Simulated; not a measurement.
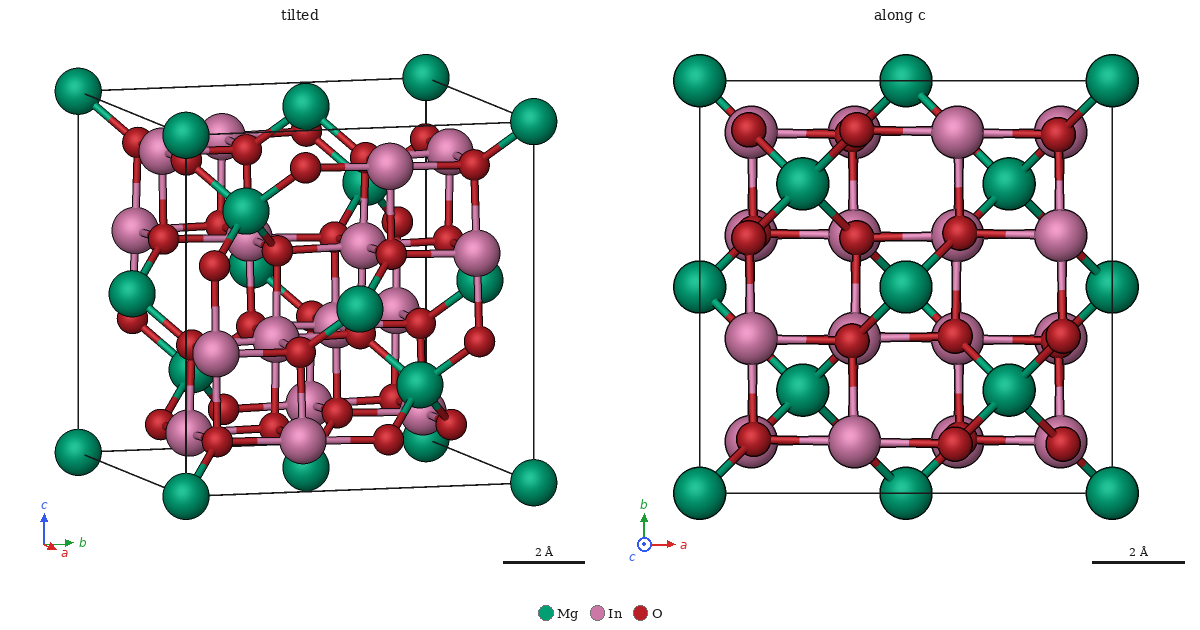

An orthographic ball-and-stick view of the structure, slightly off an axis and along the c axis. The parallelepiped is the conventional unit cell.

The composition is MgIn2O4.

### What is the name of this structure type?

Spinel.

### Which atoms are bonded to O?

Three In and one Mg (about 2.2 Å to In, 2.1 Å to Mg).

### What is Mg bonded to?

Four O in a tetrahedral arrangement at about 2.1 Å.

### Is the bonded network molecular, chain-like, layered or three-dimensional?

The bonds build a three-dimensional framework.

Its origin is a structure listed in the Materials Project. Earlier steps of the study may have refined or changed the cell and positions. It was run through an electronic-structure code as a DFT input.

The PBE single point behind this (14 atoms in its input) took 34 s (wall time) on 4 threads of AMD EPYC (Zen 3), with a peak memory of 1.1 GiB. The host was shared with other jobs. The program was a development build.
